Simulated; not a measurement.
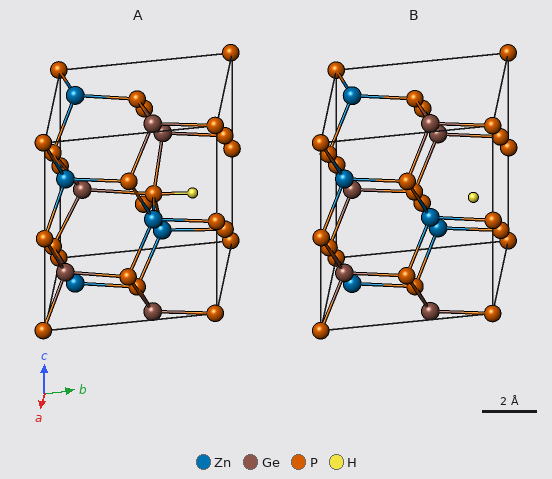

Two geometries of a defect cell of composition Zn₄Ge₄P₈H (cell charge −1), drawn at one scale. One is the start of a relaxation, the other its converged end. The picture is a ball-and-stick view of the cell of the calculation (origin shifted), seen from a free direction.

Computed with DFT PBE, scalar-relativistic, plane waves, PAW. Set-up: plane-wave cutoff 420 eV; k-point mesh 2 × 2 × 2; occupations gaussian; smearing width 0.02 eV; mesh shifted by (0.5, 0.5, 0.5); no spin polarisation; atoms relaxed in a fixed cell; force threshold 0.02 eV/Å; at most 60 steps.

> Which geometry has the lower energy?

Structure A is the relaxed one. Case: H interstitial, charge -1, atoms relaxed. The largest move is that of a P atom, 0.59 Å roughly along [1 3 0]. By element the largest moves are P 0.59 Å, H 0.25 Å, Ge 0.23 Å, Zn 0.16 Å. The cell doesn't change. Among the contacts that change: H–P 2.245 → 1.474 Å, Ge–P 2.360 → 2.710 Å, P–Zn 2.381 → 2.329 Å, Ge–P 2.360 → 2.411 Å. New near contacts form: H–P (2.24 → 1.47 Å). Among the angles between lasting bonds that change: P–Zn–P 110.6° → 93.3°, P–Zn–P 108.9° → 92.6°, Ge–P–Ge 109.8° → 94.7°. After 8 geometry steps the energy has fallen by 0.787 eV per cell of the calculation. The largest force component goes from 0.68 to 0.015 eV/Å.

Limits of the set-up: the periodic images lie only 6.7 Å apart, so the values are limited by the cell's size; the cell is charged, on a uniform background, and energies carry no finite-size correction.

Run time: the PBE relaxation behind this (17 atoms in its input) needed 29 s on 4 threads of AMD EPYC 9R14 (Zen 4), with a peak memory of 0.92 GiB. Launch command: `dft run input.yaml --threads 4 --pin off --max-ram 8192MiB --backend cpu --events-out ev --progress --plain --runs-dir out`. The host was shared, and the program was a development build.
